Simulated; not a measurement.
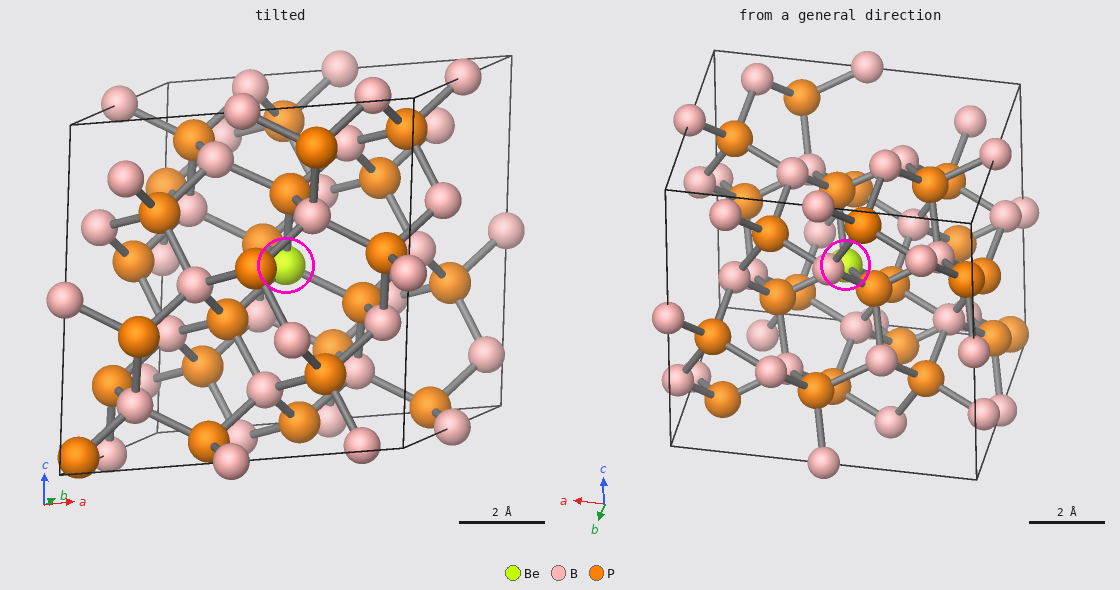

Drawn in the ball-and-stick manner and seen slightly off an axis and from a general direction. The lines enclose the supercell; boundary atoms appear with their images. The host is BP, in a cell of 48 sites, and the cell carries a charge of -1. A ring marks the defect's site.

**How does this supercell depart from the perfect host?**

Beryllium on a boron site (a substitutional impurity). It is bonded to four P in a tetrahedral arrangement at about 2.0 Å.

The atoms were relaxed in the host's cell with DFT PBE, scalar-relativistic, plane waves, PAW.

Run time: a run of the PBE relaxation behind this (48 atoms in its input) took 35 s (wall time) on 4 threads of Arm Neoverse V1, with a peak memory of 1.1 GiB. The machine was shared, and the program was a development build.
